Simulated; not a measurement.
# Au: other elements on the same sites, part 2 of 4

The structure type of Au is kept and its elements are changed: Au → Pt; Au → Hg. Wanted are volume, gap and formation energy of each.

DFT PBE, scalar-relativistic, plane waves, PAW. The steps go on from the part before.

## (5) Rough relaxation on the coarse mesh (Hg)

File input.yaml:

```yaml
crystal:
  lattice:
    - [0.0, 2.0375236776, 2.0375236776]
    - [2.0375236776, 0.0, 2.0375236776]
    - [2.0375236776, 2.0375236776, 0.0]
  atoms:
    - { symbol: Hg, position: [0.0, 0.0, 0.0] }
basis:
  ecutwfc: 420
kpoints:
  mp_grid: { grid: [8, 8, 8] }
hamiltonian:
  xc: pbe
scf:
  occupations: { method: gaussian, width: 0.1 }
output:
  forces: true
  stress: true
  eigenvalues: true
relax:
  adjacent_minimum: "off"
  f_tol: 0.05
  max_steps: 60
  cell: { stress_tol: 0.5 }
```

Launch:

```sh
$ dft run input.yaml --threads 1 --pin off --max-ram 2560MiB --backend cpu --events-out ev --progress --plain --runs-dir out
```

The log of the run:

```text
Warning: RAYON_NUM_THREADS=1 ignored (pool sized by the plan → 1); use --threads N
Engine: dft, x86_64-unknown-linux-gnu
Pseudopotentials: kind: paw
Pseudopotential: Hg, paw, valence charge 20, recommended cutoff 420 eV (normal), Hg.paw
Functional definition: PBE
  parameter kappa = 0.804
  parameter beta = 0.06672455060314922
  exchange = pbe_x(kappa = kappa, mu = beta*pi^2/3)
  correlation = pbe_c(beta = beta)
Crystal: 1 atoms, lattice volume = 16.918 Å³
Basis set: ecut = 420 eV, 331 PW (Γ), exchange–correlation on 40×40×40 points (8 copies of the dense FFT grid, shifted against one another)
Bands: 14, of which v1, the nominal top of the filled ones, is band 10 counted from 1 (9 counted from 0)
Symmetry: 48 space group operations
Space group: Fm-3m (ITA 225), of the structure as read, at distance tolerance 2.6e-5 Å
k-points: 29 of 512
Non-local potential: Hg, projectors of the file, l = 0: 3, l = 1: 2, l = 2: 2, l = 3: 1
PAW form: soft (Blöchl's): semilocal exchange-correlation on the pseudo side does not see the compensation charge
PAW one-centre angular grid: Hg, 590 points (default); XC on 64 Gauss nodes
Initial density: superposition of atomic densities (neutral atoms: chi_scale 0, normalization atom), corrected by the library's trained network
Initial wavefunctions: pseudopotential atomic-orbital guess
Functional: x = pbe(κ = 0.804, μ = 0.2195149727645171), c = pbe(β = 0.06672455060314922)
SCF iter   1: F=—  HF=-13812.577847 eV  |F-HF|=—  |Δ(HF+E_count)|=         —  Δρ=2.29e-3  dr2=5.70e-4  ethr=1.77e-3  ⟨swp⟩=4.6  Hψ=2044  notcnv=0
preconditioner: auto → none  [insulator: Δε(μ)=0.401 eV  Ē_g=17.768 eV  σ=0.100 eV  W_gap=0.94  n_scr=8 (ndim 8)  ℏωp=31.3 eV  f_vac=0.000  D(μ)=0.22/eV (n_scr^D=0)  ε∞_Penn≈4.1]
SCF iter   2: F=—  HF=-13812.578156 eV  |F-HF|=—  |Δ(HF+E_count)|=   3.09e-4  Δρ=8.39e-4  dr2=1.81e-5  ethr=2.85e-6  ⟨swp⟩=2.1  Hψ=794  notcnv=0
SCF iter   3: F=—  HF=-13812.578223 eV  |F-HF|=—  |Δ(HF+E_count)|=   6.67e-5  Δρ=3.83e-4  dr2=1.12e-5  ethr=9.04e-8  ⟨swp⟩=2.0  Hψ=688  notcnv=0
iter 4 did not close the SCF: its close was put off for the readings that it lacked (scf_convergence_deferred on its scf_iter line)
SCF iter   4: F=-13812.578231 eV  HF=-13812.578231 eV  |F-HF|=1.34e-8  |Δ(HF+E_count)|=   8.73e-6  Δρ=2.13e-5  dr2=1.98e-8  ethr=5.62e-8  ⟨swp⟩=2.2  Hψ=562  notcnv=0
iter 5 did not close the SCF: its close was put off for the readings that it lacked (scf_convergence_deferred on its scf_iter line)
SCF iter   5: F=-13812.578231 eV  HF=-13812.578231 eV  |F-HF|=2.36e-10  |Δ(HF+E_count)|=   1.58e-8  Δρ=2.67e-6  dr2=9.13e-10  ethr=9.92e-11  ⟨swp⟩=2.1  Hψ=580  notcnv=0
SCF iter   6: F=-13812.578231 eV  HF=-13812.578231 eV  |F-HF|=1.82e-12  |Δ(HF+E_count)|=  7.28e-12  Δρ=3.59e-7  dr2=1.32e-11  ethr=4.57e-12  ⟨swp⟩=1.2  Hψ=1147  notcnv=0
SCF 1 converged in 6 iterations: F = -13812.578231 eV  dr2 = 1.32e-11
relax step   1: F+E_penalty+E_count = -13812.57823138 eV  Δ(F+E_penalty+E_count) = +0.000e0 eV  max|allowed force component| = 0.000e0 eV/Å  Δτ_max = 0.0000 Å  P = +48.220 GPa  Ω = 16.918 Å³  (6 SCF iters, dr2 threshold 1.00e-7 eV, accepted)
Crystal: 1 atoms, lattice volume = 19.514 Å³
Basis set: ecut = 420 eV, 387 PW (Γ), exchange–correlation on 40×40×40 points (8 copies of the dense FFT grid, shifted against one another)
Initial density: handed on by an earlier stage of this run
Initial wavefunctions: those handed on with the density
iter 1 solved again at ethr=3.99e-5 eV; its pass at ethr=3.10e-3 eV (dr2=7.98e-3 eV) is discarded
SCF iter   1: F=—  HF=-13813.098964 eV  |F-HF|=—  |Δ(HF+E_count)|=         —  Δρ=6.11e-3  dr2=8.52e-3  ethr=3.99e-5  ⟨swp⟩=1.0  Hψ=2779  notcnv=0
preconditioner: auto → none  [insulator: Δε(μ)=0.178 eV  Ē_g=16.486 eV  σ=0.100 eV  W_gap=0.78  n_scr=8 (ndim 8)  ℏωp=29.1 eV  f_vac=0.000  D(μ)=0.49/eV (n_scr^D=0)  ε∞_Penn≈4.1]
SCF iter   2: F=—  HF=-13813.096660 eV  |F-HF|=—  |Δ(HF+E_count)|=   2.30e-3  Δρ=2.49e-3  dr2=4.75e-4  ethr=3.99e-5  ⟨swp⟩=2.1  Hψ=561  notcnv=0
SCF iter   3: F=—  HF=-13813.096570 eV  |F-HF|=—  |Δ(HF+E_count)|=   8.97e-5  Δρ=9.81e-4  dr2=1.02e-4  ethr=2.37e-6  ⟨swp⟩=2.4  Hψ=670  notcnv=0
SCF iter   4: F=—  HF=-13813.096568 eV  |F-HF|=—  |Δ(HF+E_count)|=   1.81e-6  Δρ=8.40e-5  dr2=3.38e-7  ethr=5.10e-7  ⟨swp⟩=2.0  Hψ=666  notcnv=0
SCF iter   5: F=—  HF=-13813.096567 eV  |F-HF|=—  |Δ(HF+E_count)|=   1.60e-6  Δρ=3.62e-6  dr2=5.39e-10  ethr=5.00e-10  ⟨swp⟩=5.0  Hψ=1800  notcnv=0
SCF iter   6: F=-13813.096567 eV  HF=-13813.096567 eV  |F-HF|=3.64e-12  |Δ(HF+E_count)|=  7.28e-12  Δρ=2.35e-7  dr2=4.71e-12  ethr=2.70e-12  ⟨swp⟩=1.0  Hψ=1193  notcnv=0
SCF 2 converged in 6 iterations: F = -13813.096567 eV  dr2 = 4.71e-12
relax step   2: F+E_penalty+E_count = -13813.09656662 eV  Δ(F+E_penalty+E_count) = -5.183e-1 eV  max|allowed force component| = 0.000e0 eV/Å  Δτ_max = 0.0000 Å  P = +19.794 GPa  Ω = 19.514 Å³  energy of the carried Pulay correction = -1.239e-3 eV  (6 SCF iters, dr2 threshold 1.00e-7 eV, accepted)
Crystal: 1 atoms, lattice volume = 21.841 Å³
Basis set: ecut = 420 eV, 411 PW (Γ), exchange–correlation on 40×40×40 points (8 copies of the dense FFT grid, shifted against one another)
iter 1 solved again at ethr=3.98e-5 eV; its pass at ethr=3.10e-3 eV (dr2=7.96e-3 eV) is discarded
SCF iter   1: F=—  HF=-13813.293890 eV  |F-HF|=—  |Δ(HF+E_count)|=         —  Δρ=5.57e-3  dr2=8.37e-3  ethr=3.98e-5  ⟨swp⟩=1.0  Hψ=2787  notcnv=0
preconditioner: auto → none  [metal: Δε(μ)=0.079 eV  Ē_g=15.543 eV  σ=0.100 eV  W_gap=0.42  n_scr=8 (ndim 8)  ℏωp=27.5 eV  f_vac=0.000  D(μ)=0.93/eV (n_scr^D=8)]
SCF iter   2: F=—  HF=-13813.291763 eV  |F-HF|=—  |Δ(HF+E_count)|=   2.13e-3  Δρ=2.23e-3  dr2=4.47e-4  ethr=3.98e-5  ⟨swp⟩=2.1  Hψ=561  notcnv=0
SCF iter   3: F=—  HF=-13813.291653 eV  |F-HF|=—  |Δ(HF+E_count)|=   1.11e-4  Δρ=8.61e-4  dr2=1.04e-4  ethr=2.24e-6  ⟨swp⟩=2.1  Hψ=660  notcnv=0
SCF iter   4: F=—  HF=-13813.291654 eV  |F-HF|=—  |Δ(HF+E_count)|=   1.61e-6  Δρ=8.44e-5  dr2=3.79e-7  ethr=5.22e-7  ⟨swp⟩=2.0  Hψ=580  notcnv=0
SCF iter   5: F=—  HF=-13813.291669 eV  |F-HF|=—  |Δ(HF+E_count)|=   1.51e-5  Δρ=2.21e-6  dr2=3.01e-10  ethr=5.00e-10  ⟨swp⟩=5.0  Hψ=1772  notcnv=0
SCF iter   6: F=-13813.291669 eV  HF=-13813.291669 eV  |F-HF|=1.09e-11  |Δ(HF+E_count)|=  6.33e-10  Δρ=2.47e-7  dr2=4.96e-12  ethr=1.51e-12  ⟨swp⟩=1.0  Hψ=1103  notcnv=0
SCF 3 converged in 6 iterations: F = -13813.291669 eV  dr2 = 4.96e-12
relax step   3: F+E_penalty+E_count = -13813.29166930 eV  Δ(F+E_penalty+E_count) = -1.951e-1 eV  max|allowed force component| = 0.000e0 eV/Å  Δτ_max = 0.0000 Å  P = +8.407 GPa  Ω = 21.841 Å³  energy of the carried Pulay correction = -2.209e-3 eV  (6 SCF iters, dr2 threshold 1.00e-7 eV, accepted)
Crystal: 1 atoms, lattice volume = 24.990 Å³
Basis set: ecut = 420 eV, 531 PW (Γ), exchange–correlation on 40×40×40 points (8 copies of the dense FFT grid, shifted against one another)
iter 1 solved again at ethr=5.80e-5 eV; its pass at ethr=3.10e-3 eV (dr2=1.16e-2 eV) is discarded
SCF iter   1: F=—  HF=-13813.373787 eV  |F-HF|=—  |Δ(HF+E_count)|=         —  Δρ=6.12e-3  dr2=1.23e-2  ethr=5.80e-5  ⟨swp⟩=1.0  Hψ=2777  notcnv=0
preconditioner: auto → none  [insulator: Δε(μ)=0.114 eV  Ē_g=14.583 eV  σ=0.100 eV  W_gap=0.51  n_scr=8 (ndim 8)  ℏωp=25.7 eV  f_vac=0.000  D(μ)=0.65/eV (n_scr^D=0)  ε∞_Penn≈4.1]
SCF iter   2: F=—  HF=-13813.371006 eV  |F-HF|=—  |Δ(HF+E_count)|=   2.78e-3  Δρ=2.70e-3  dr2=8.10e-4  ethr=5.80e-5  ⟨swp⟩=2.2  Hψ=556  notcnv=0
SCF iter   3: F=—  HF=-13813.370866 eV  |F-HF|=—  |Δ(HF+E_count)|=   1.39e-4  Δρ=9.91e-4  dr2=1.98e-4  ethr=4.05e-6  ⟨swp⟩=2.2  Hψ=669  notcnv=0
SCF iter   4: F=—  HF=-13813.370883 eV  |F-HF|=—  |Δ(HF+E_count)|=   1.62e-5  Δρ=1.06e-4  dr2=7.78e-7  ethr=9.89e-7  ⟨swp⟩=2.6  Hψ=573  notcnv=0
SCF iter   5: F=—  HF=-13813.370877 eV  |F-HF|=—  |Δ(HF+E_count)|=   5.60e-6  Δρ=3.51e-6  dr2=1.54e-9  ethr=5.00e-10  ⟨swp⟩=5.4  Hψ=1874  notcnv=0
SCF iter   6: F=-13813.370877 eV  HF=-13813.370877 eV  |F-HF|=1.64e-11  |Δ(HF+E_count)|=  2.51e-10  Δρ=3.47e-7  dr2=1.34e-11  ethr=7.68e-12  ⟨swp⟩=1.1  Hψ=1099  notcnv=0
SCF 4 converged in 6 iterations: F = -13813.370877 eV  dr2 = 1.34e-11
relax step   4: F+E_penalty+E_count = -13813.37087698 eV  Δ(F+E_penalty+E_count) = -7.921e-2 eV  max|allowed force component| = 0.000e0 eV/Å  Δτ_max = 0.0000 Å  P = +0.202 GPa  Ω = 24.990 Å³  energy of the carried Pulay correction = -3.354e-3 eV  (6 SCF iters, dr2 threshold 1.00e-7 eV, accepted)
Basis set: ecut = 420 eV, 531 PW (Γ), exchange–correlation on 48×48×48 points (8 copies of the dense FFT grid, shifted against one another)
Initial wavefunctions: pseudopotential atomic-orbital guess (no wavefunctions were taken with the density)
iter 1 solved again at ethr=1.74e-6 eV; its pass at ethr=3.10e-3 eV (dr2=3.49e-4 eV) is discarded
SCF iter   1: F=—  HF=-13813.389154 eV  |F-HF|=—  |Δ(HF+E_count)|=         —  Δρ=3.16e-3  dr2=3.57e-4  ethr=1.74e-6  ⟨swp⟩=2.2  Hψ=2949  notcnv=0
preconditioner: auto → none  [insulator: Δε(μ)=0.126 eV  Ē_g=14.505 eV  σ=0.100 eV  W_gap=0.54  n_scr=8 (ndim 8)  ℏωp=25.7 eV  f_vac=0.000  D(μ)=0.62/eV (n_scr^D=0)  ε∞_Penn≈4.1]
SCF iter   2: F=—  HF=-13813.395722 eV  |F-HF|=—  |Δ(HF+E_count)|=   6.57e-3  Δρ=1.45e-3  dr2=7.32e-5  ethr=1.74e-6  ⟨swp⟩=2.0  Hψ=667  notcnv=0
SCF iter   3: F=—  HF=-13813.397347 eV  |F-HF|=—  |Δ(HF+E_count)|=   1.63e-3  Δρ=6.96e-4  dr2=8.64e-6  ethr=3.66e-7  ⟨swp⟩=2.2  Hψ=572  notcnv=0
SCF iter   4: F=—  HF=-13813.397849 eV  |F-HF|=—  |Δ(HF+E_count)|=   5.02e-4  Δρ=4.65e-5  dr2=1.66e-7  ethr=4.32e-8  ⟨swp⟩=2.1  Hψ=608  notcnv=0
SCF iter   5: F=—  HF=-13813.397838 eV  |F-HF|=—  |Δ(HF+E_count)|=   1.10e-5  Δρ=8.03e-6  dr2=1.39e-8  ethr=8.30e-10  ⟨swp⟩=2.0  Hψ=580  notcnv=0
SCF iter   6: F=-13813.397838 eV  HF=-13813.397838 eV  |F-HF|=1.82e-11  |Δ(HF+E_count)|=   1.71e-8  Δρ=1.66e-6  dr2=9.83e-10  ethr=5.00e-12  ⟨swp⟩=2.9  Hψ=1532  notcnv=0
SCF 5 converged in 6 iterations: F = -13813.397838 eV  dr2 = 9.83e-10
relax step   5: F+E_penalty+E_count = -13813.39783803 eV  Δ(F+E_penalty+E_count) = -2.696e-2 eV  max|allowed force component| = 0.000e0 eV/Å  Δτ_max = 0.0000 Å  P = +2.565 GPa  Ω = 24.990 Å³  stress off target by 2.56e0 GPa  SCF on the basis re-selected at this cell (its energy is not comparable with the rows above)  (6 SCF iters)
basis re-selected at this cell: Δ(F+E_penalty+E_count) = -2.696e-2 eV, ΔP = +2.362 GPa vs the last step (what re-selecting the basis moved, of the pressure what is left beyond the Pulay correction that the steps carried, after the strain that the cell walked since its last selection, with what the two solves' SCF thresholds leave and, on support functions, any second-order correction that the steps lacked; it is no measure of the basis error at this ecutwfc). The dense FFT grid was sized anew with the basis: this SCF ran on 24×24×24 points, the steps before it on 20×20×20, so part of this shift can come from that change (see relax.cell in the input reference). This SCF's stress stands 2.56e0 GPa from its target on what of the cell is left free (relax.cell.stress_tol is 5.00e-1 GPa) and its largest allowed force component is 0.00e0 eV/Å (relax.f_tol is 5.00e-2 eV/Å): not within both, so this SCF does not close the relaxation
Crystal: 1 atoms, lattice volume = 26.646 Å³
iter 1 solved again at ethr=2.41e-5 eV; its pass at ethr=3.10e-3 eV (dr2=4.82e-3 eV) is discarded
SCF iter   1: F=—  HF=-13813.420528 eV  |F-HF|=—  |Δ(HF+E_count)|=         —  Δρ=3.91e-3  dr2=4.99e-3  ethr=2.41e-5  ⟨swp⟩=1.0  Hψ=2876  notcnv=0
preconditioner: auto → none  [metal: Δε(μ)=0.042 eV  Ē_g=14.077 eV  σ=0.100 eV  W_gap=0.23  n_scr=8 (ndim 8)  ℏωp=24.9 eV  f_vac=0.003  D(μ)=0.69/eV (n_scr^D=0)]
SCF iter   2: F=—  HF=-13813.419649 eV  |F-HF|=—  |Δ(HF+E_count)|=   8.79e-4  Δρ=1.67e-3  dr2=3.28e-4  ethr=2.41e-5  ⟨swp⟩=2.1  Hψ=567  notcnv=0
SCF iter   3: F=—  HF=-13813.419639 eV  |F-HF|=—  |Δ(HF+E_count)|=   9.92e-6  Δρ=7.06e-4  dr2=9.24e-5  ethr=1.64e-6  ⟨swp⟩=2.0  Hψ=660  notcnv=0
SCF iter   4: F=—  HF=-13813.419660 eV  |F-HF|=—  |Δ(HF+E_count)|=   2.11e-5  Δρ=7.41e-5  dr2=3.95e-7  ethr=4.62e-7  ⟨swp⟩=2.6  Hψ=574  notcnv=0
SCF iter   5: F=-13813.419661 eV  HF=-13813.419661 eV  |F-HF|=7.97e-10  |Δ(HF+E_count)|=   5.47e-7  Δρ=3.15e-6  dr2=1.43e-9  ethr=5.00e-10  ⟨swp⟩=5.3  Hψ=1857  notcnv=0
SCF 6 converged in 5 iterations: F = -13813.419661 eV  dr2 = 1.43e-9
relax step   6: F+E_penalty+E_count = -13813.41966063 eV  Δ(F+E_penalty+E_count) = -2.182e-2 eV  max|allowed force component| = 0.000e0 eV/Å  Δτ_max = 0.0000 Å  P = +2.078 GPa  Ω = 26.646 Å³  energy of the carried Pulay correction = -5.188e-4 eV  (5 SCF iters, dr2 threshold 1.00e-7 eV, accepted)
Crystal: 1 atoms, lattice volume = 30.138 Å³
Basis set: ecut = 420 eV, 609 PW (Γ), exchange–correlation on 48×48×48 points (8 copies of the dense FFT grid, shifted against one another)
iter 1 solved again at ethr=3.27e-5 eV; its pass at ethr=3.10e-3 eV (dr2=6.54e-3 eV) is discarded
SCF iter   1: F=—  HF=-13813.445431 eV  |F-HF|=—  |Δ(HF+E_count)|=         —  Δρ=4.11e-3  dr2=7.37e-3  ethr=3.27e-5  ⟨swp⟩=1.1  Hψ=2814  notcnv=0
preconditioner: auto → none  [insulator: Δε(μ)=0.664 eV  Ē_g=13.356 eV  σ=0.100 eV  W_gap=0.75  n_scr=14 (ndim 8)  ℏωp=23.4 eV  f_vac=0.016  D(μ)=0.31/eV (n_scr^D=0)  ε∞_Penn≈4.1]
SCF iter   2: F=—  HF=-13813.443784 eV  |F-HF|=—  |Δ(HF+E_count)|=   1.65e-3  Δρ=1.73e-3  dr2=4.53e-4  ethr=3.27e-5  ⟨swp⟩=2.0  Hψ=579  notcnv=0
SCF iter   3: F=—  HF=-13813.443743 eV  |F-HF|=—  |Δ(HF+E_count)|=   4.14e-5  Δρ=6.48e-4  dr2=1.02e-4  ethr=2.26e-6  ⟨swp⟩=2.0  Hψ=647  notcnv=0
SCF iter   4: F=—  HF=-13813.443771 eV  |F-HF|=—  |Δ(HF+E_count)|=   2.83e-5  Δρ=2.19e-4  dr2=1.15e-5  ethr=5.08e-7  ⟨swp⟩=2.0  Hψ=521  notcnv=0
SCF iter   5: F=—  HF=-13813.443768 eV  |F-HF|=—  |Δ(HF+E_count)|=   2.82e-6  Δρ=3.59e-5  dr2=2.71e-7  ethr=5.75e-8  ⟨swp⟩=2.7  Hψ=581  notcnv=0
SCF iter   6: F=-13813.443769 eV  HF=-13813.443769 eV  |F-HF|=7.15e-10  |Δ(HF+E_count)|=   1.39e-7  Δρ=2.87e-6  dr2=1.90e-9  ethr=5.00e-10  ⟨swp⟩=5.0  Hψ=1767  notcnv=0
SCF 7 converged in 6 iterations: F = -13813.443769 eV  dr2 = 1.90e-9
relax step   7: F+E_penalty+E_count = -13813.44376860 eV  Δ(F+E_penalty+E_count) = -2.411e-2 eV  max|allowed force component| = 0.000e0 eV/Å  Δτ_max = 0.0000 Å  P = +0.221 GPa  Ω = 30.138 Å³  energy of the carried Pulay correction = -1.565e-3 eV  (6 SCF iters, dr2 threshold 1.00e-7 eV, accepted)
iter 1 solved again at ethr=3.04e-8 eV; its pass at ethr=3.10e-3 eV (dr2=6.09e-6 eV) is discarded
SCF iter   1: F=—  HF=-13813.442804 eV  |F-HF|=—  |Δ(HF+E_count)|=         —  Δρ=7.47e-4  dr2=6.17e-6  ethr=3.04e-8  ⟨swp⟩=3.0  Hψ=3259  notcnv=0
preconditioner: auto → none  [insulator: Δε(μ)=0.648 eV  Ē_g=13.293 eV  σ=0.100 eV  W_gap=0.73  n_scr=14 (ndim 8)  ℏωp=23.4 eV  f_vac=0.021  D(μ)=0.31/eV (n_scr^D=0)  ε∞_Penn≈4.1]
SCF iter   2: F=—  HF=-13813.444364 eV  |F-HF|=—  |Δ(HF+E_count)|=   1.56e-3  Δρ=3.74e-4  dr2=1.50e-6  ethr=3.04e-8  ⟨swp⟩=2.0  Hψ=567  notcnv=0
SCF iter   3: F=—  HF=-13813.444864 eV  |F-HF|=—  |Δ(HF+E_count)|=   5.00e-4  Δρ=4.00e-5  dr2=2.49e-7  ethr=7.49e-9  ⟨swp⟩=2.0  Hψ=581  notcnv=0
SCF iter   4: F=—  HF=-13813.444866 eV  |F-HF|=—  |Δ(HF+E_count)|=   2.07e-6  Δρ=1.21e-5  dr2=5.55e-9  ethr=1.24e-9  ⟨swp⟩=2.0  Hψ=580  notcnv=0
SCF iter   5: F=-13813.444867 eV  HF=-13813.444867 eV  |F-HF|=4.93e-9  |Δ(HF+E_count)|=   4.90e-7  Δρ=1.43e-6  dr2=2.86e-10  ethr=5.00e-12  ⟨swp⟩=4.0  Hψ=1278  notcnv=0
SCF 8 converged in 5 iterations: F = -13813.444867 eV  dr2 = 2.86e-10
relax step   8: F+E_penalty+E_count = -13813.44486667 eV  Δ(F+E_penalty+E_count) = -1.098e-3 eV  max|allowed force component| = 0.000e0 eV/Å  Δτ_max = 0.0000 Å  P = +0.233 GPa  Ω = 30.138 Å³  stress off target by 2.33e-1 GPa  SCF on the basis re-selected at this cell (its energy is not comparable with the rows above)  (5 SCF iters)
basis re-selected at this cell: Δ(F+E_penalty+E_count) = -1.098e-3 eV, ΔP = +0.012 GPa vs the last step (what re-selecting the basis moved, of the pressure what is left beyond the Pulay correction that the steps carried, after the strain that the cell walked since its last selection, with what the two solves' SCF thresholds leave and, on support functions, any second-order correction that the steps lacked; it is no measure of the basis error at this ecutwfc). This SCF's stress stands 2.33e-1 GPa from its target on what of the cell is left free (relax.cell.stress_tol is 5.00e-1 GPa) and its largest allowed force component is 0.00e0 eV/Å (relax.f_tol is 5.00e-2 eV/Å): within both
SCF converged after 5 iterations
Free energy (F): -13813.444867 eV
Harris-Foulkes:  -13813.444867 eV  (|F-HF|=4.93e-9)
Internal energy: -13813.443307 eV  (E = F + TS)
E sigma→0 (E₀):  -13813.444087 eV
Entropy (-TS):   -0.001560 eV (-1.560 meV/atom)
Fermi energy:    10.181490 eV
--- Per-component energies (eV) ---
  E_band       = -461.356721
  E_kinetic    = 604.848653
  E_local      = -2871.849183  (includes V_loc(G=0)·N_el)
  E_nonlocal   = 72.805133
  E_hartree    = 1219.739028
  E_xc         = -220.291226
  E_vxc        = -261.957710  (∫ρ·V_xc dr)
  E_paw        = -9945.789432  (= ΣΔE_a)
  E_vpaw       = -444.683561  (= ΣTr[D̂ρ^β])
  E_aug_tail   = 0.000935  (compensation charges beyond the density's cutoff)
  E_ewald      = -2672.907214
  E_smearing   = -0.001560  (= −TS)
  E_closure    = -0.000000  (closes the sum)
  Σ components = -13813.444867   (vs F -13813.444867, Δ=0.00e0)
--- Forces (eV/Å), atoms counted from 1 ---
  atom   1  Hg    -0.00000000    -0.00000000    -0.00000000
  max |Σ_I F_I| component: 8.22e-32 eV/Å
--- Stress (GPa, compression-positive) ---
        0.233015       0.000000       0.000000
        0.000000       0.233015      -0.000000
        0.000000      -0.000000       0.233015
  P = ⅓ Tr σ = 0.2330 GPa (2.330 kbar)
--- Band table (eV; the first three rows and the last of 29) ---
  k-point 0: bands = ["-103.6964", "-52.1390", "-52.1390", "-52.1390", "3.2853", "4.1904", "4.1904", "4.1904", "4.5683", "4.5683", "23.0199", "23.0199", "23.0199", "23.1235"]
  k-point 1: bands = ["-103.6963", "-52.1406", "-52.1393", "-52.1393", "3.5848", "4.1957", "4.2390", "4.2390", "4.5621", "4.5621", "20.1045", "22.7416", "22.7416", "23.1857"]
  k-point 2: bands = ["-103.6963", "-52.1445", "-52.1399", "-52.1399", "3.8214", "4.2734", "4.2734", "4.6381", "4.6381", "4.9050", "16.0804", "22.0498", "22.0498", "23.1150"]
  k-point 28: bands = ["-103.6961", "-52.1466", "-52.1466", "-52.1435", "4.0210", "4.2102", "4.2102", "4.6158", "4.9824", "10.1048", "13.3838", "13.3838", "15.1230", "25.9604"]
--- Relaxed structure (6 steps of the walk, 6 accepted, 2 SCFs on fresh bases) ---
  F+E_penalty+E_count = -13813.44486667 eV   max|allowed force component| = 0.000e0 eV/Å   (the final SCF, on the basis selected at the relaxed cell)
  cell:  # Å, volume = 30.1379 Å³
    - [-3.0293551555726628e-34, 2.4699842957999634, 2.4699842957999634]
    - [2.4699842957999634, 1.9951563367947e-33, 2.4699842957999634]
    - [2.4699842957999634, 2.4699842957999634, 2.2730136177995173e-34]
  atoms:
    - { symbol: Hg, position: [0.0, 0.0, 0.0] }
```

Wall time 4 s (1 thread of Intel Xeon Platinum 8488C (Sapphire Rapids), shared host); peak memory 0.35 GiB.

Relaxation path:

```
step  E - E(step 1) (eV/cell)  largest force component (eV/Å)  pressure (GPa)  volume (Å³)
   1                   0.0000                          0.0000           48.22        16.92
   2                  -0.5183                          0.0000           19.79        19.51
   3                  -0.7134                          0.0000            8.41        21.84
   4                  -0.7926                          0.0000            0.20        24.99
   5                  -0.8196                          0.0000            2.56        24.99
   6                  -0.8414                          0.0000            2.08        26.65
   7                  -0.8655                          0.0000            0.22        30.14
   8                  -0.8666                          0.0000            0.23        30.14
```

Step 1 is the start. Steps 5, 8 each repeat the geometry before them on a plane-wave basis chosen anew, so the energy can jump there without any move.

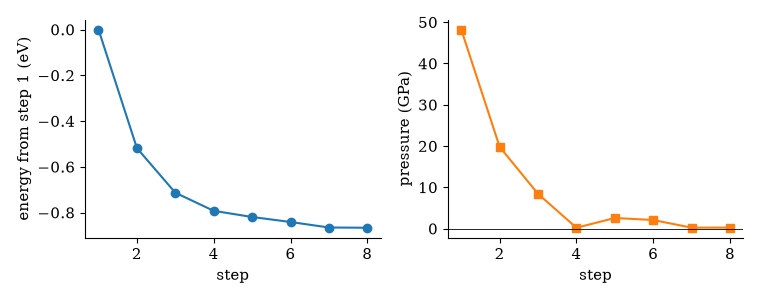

Energy and pressure along the relaxation.

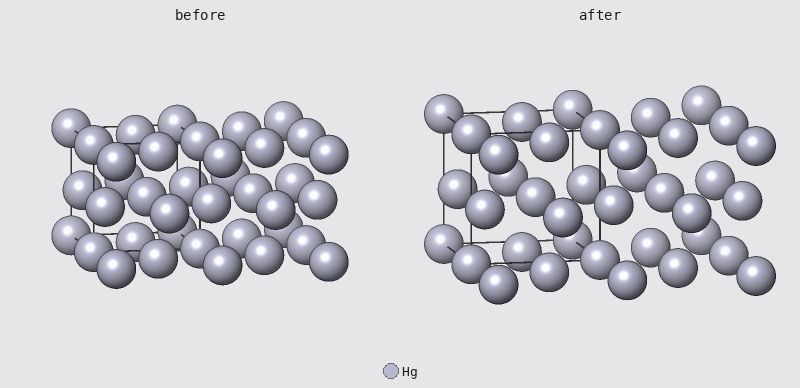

Before and after, at one scale.

Lengths and angles in the start's conventional setting:

|  | before | after | change |
| --- | --- | --- | --- |
| a (Å) | 4.075 | 4.940 | +21.2 % |
| b (Å) | 4.075 | 4.940 | +21.2 % |
| c (Å) | 4.075 | 4.940 | +21.2 % |
| volume (Å³/atom) | 16.92 | 30.14 | +78.1 % |
| shortest distance (Å) | 2.881 | 3.493 | +21.2 % |
| space group (0.01 Å) | Fm-3m | Fm-3m | same |

The run keeps the 48 symmetry operations of the start, so it could not have lowered the symmetry.

[end of part 2 of 4]
